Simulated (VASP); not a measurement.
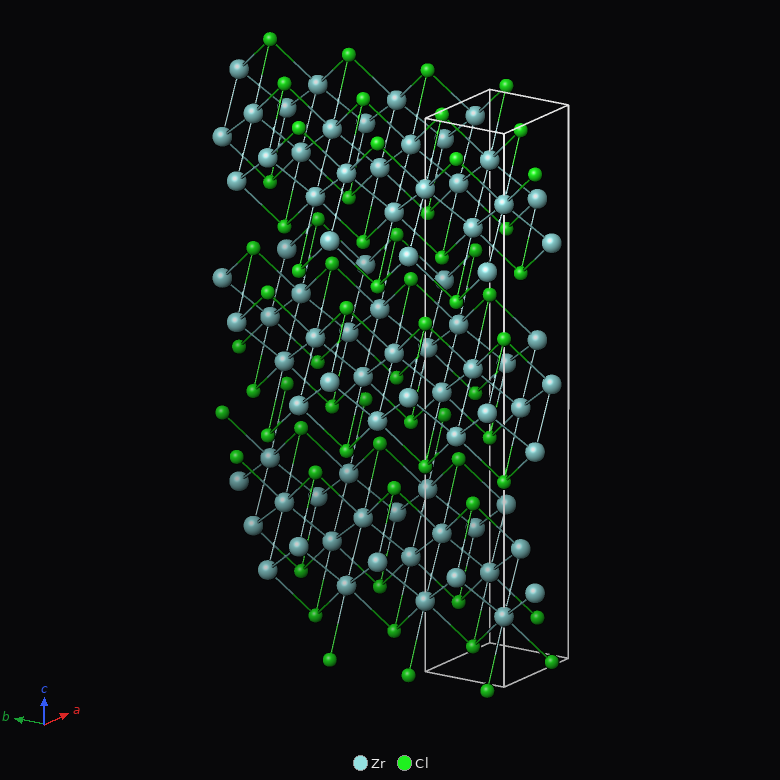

ZrCl (space group R-3m, No. 166). Coordinates: an entry of the Crystallography Open Database, as set up for an electronic-structure calculation.

Bonds are taken as Cl–Zr below 3.5 Å and Zr–Zr below 3.1 Å. Atoms with one bond or none are removed and atoms with two bonds are replaced by edges, until no such atom is left.

What kind of net remains, and which atoms are its nodes?

Answer. A binodal (3,6)-connected, two-periodic (layers) net: Cl is a 3-connected node; Zr is a 6-connected node, in the ratio 1:1.

How do the layers lie?

Answer. The layers lie parallel to (001).

Give the first five terms of the coordination sequence (nodes one, two, three … edges away).

Answer. Cl: 3, 12, 19, 24, 30; Zr: 6, 12, 18, 24, 30.

Give the point symbol of each node (shortest cycle at each angle).

Answer. Cl: 4³; Zr: 4⁹·6⁶.

Cost: the PBE single point behind this (4 atoms in its input) took 19 min (wall time) on one MPI rank of Intel Xeon Platinum 8375C (Ice Lake). The command was `mpirun -np 1 vasp_std > vasp.out`. The host was shared with other jobs, which can slow a run.
